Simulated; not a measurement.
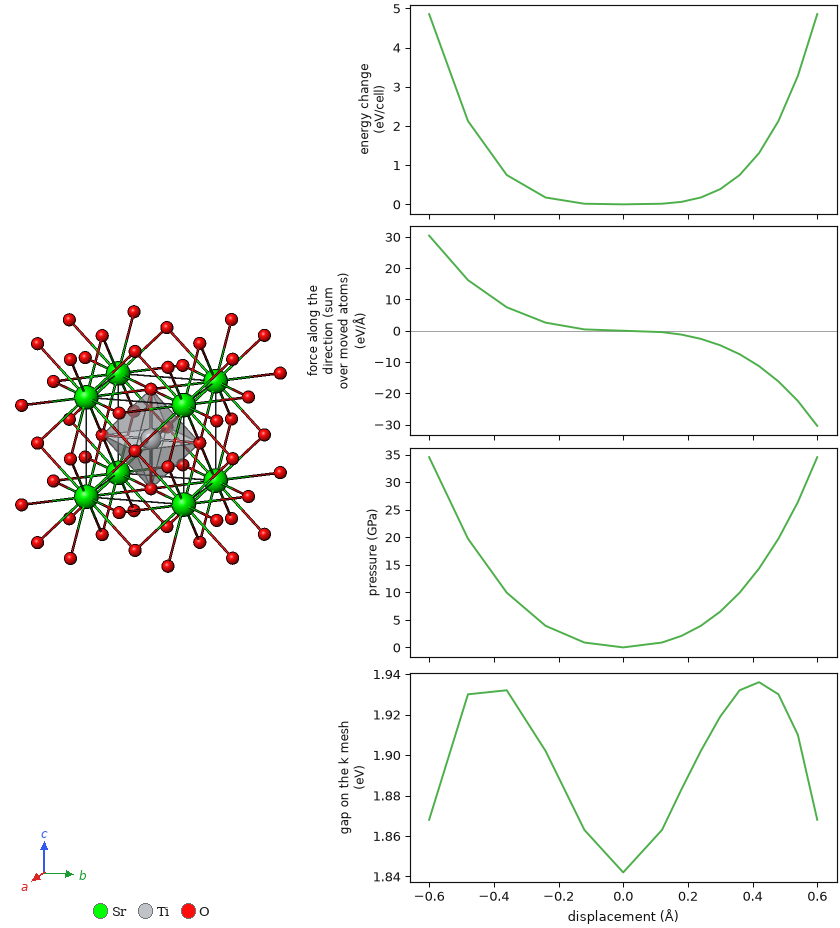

Calculation: one atom of a crystal moved along a line, all else fixed, by plane-wave density functional theory with PAW datasets, free energies less that of the undisturbed cell, pressure positive in compression; scalar-relativistic. Level: PBE, no spin polarisation.

wave cutoff 420 eV; k mesh 8×8×8; occupations Gaussian; smearing width 0.05 eV; k shift (0, 0, 0) (mesh steps); start relaxed; moved atom 2; direction (1, 0, 0) (Cartesian unit vector).

Structure:
```
CELL_PARAMETERS angstrom
3.93640 0.00000 0.00000
0.00000 3.93640 0.00000
0.00000 0.00000 3.93640
ATOMIC_POSITIONS crystal
Sr 0.00000 0.00000 0.00000
Ti 0.50000 0.50000 0.50000
O 0.00000 0.50000 0.50000
O 0.50000 0.00000 0.50000
O 0.50000 0.50000 0.00000
```

Energy change, force along the direction (sum over moved atoms), pressure and gap on the k mesh against displacement for SrTiO₃, space group Pm-3m (No. 221). The cell is drawn beside the plot.

The points at displacement −0.48, −0.24, 0.12, 0.36 and 0.6 follow from computed ones by symmetry.

The energy rises on both sides of the starting structure, which is therefore the lowest of these points. The energy change is 4.85 eV/cell at displacement −0.60 Å and 4.85 eV/cell at 0.60 Å; the lowest computed point is at displacement 0.00 Å (0.00 eV/cell), in a single well. The force along the direction (sum over moved atoms) falls from 30.4 eV/Å at displacement −0.60 Å to −30.4 eV/Å at 0.60 Å, and changes sign near 0.00 Å. The pressure goes from 34.5 GPa at displacement −0.60 Å to 34.5 GPa at 0.60 Å, not monotonically, with a low of 0.0 GPa at 0.00 Å. The gap on the k mesh stays open and runs from 1.868 eV at displacement −0.60 Å to 1.868 eV at 0.60 Å, with its largest value, 1.936 eV, at 0.42 Å, with its least value, 1.842 eV, at 0.00 Å.

Limits of the calculation: atoms far too close at some points of the scan.

Cost: 10 of the runs behind this (PBE single point; inputs of 5 atoms) needed 4.5 to 12 s of wall time each (median 10 s), on one thread of Intel Xeon Platinum 8259CL (Skylake/Cascade Lake). Launch command: `dft run input.yaml --threads 1 --pin off --max-ram 2560MiB --backend cpu --events-out ev --progress --plain --runs-dir out`. The hosts were shared, so the times are rough. The program was a development build.
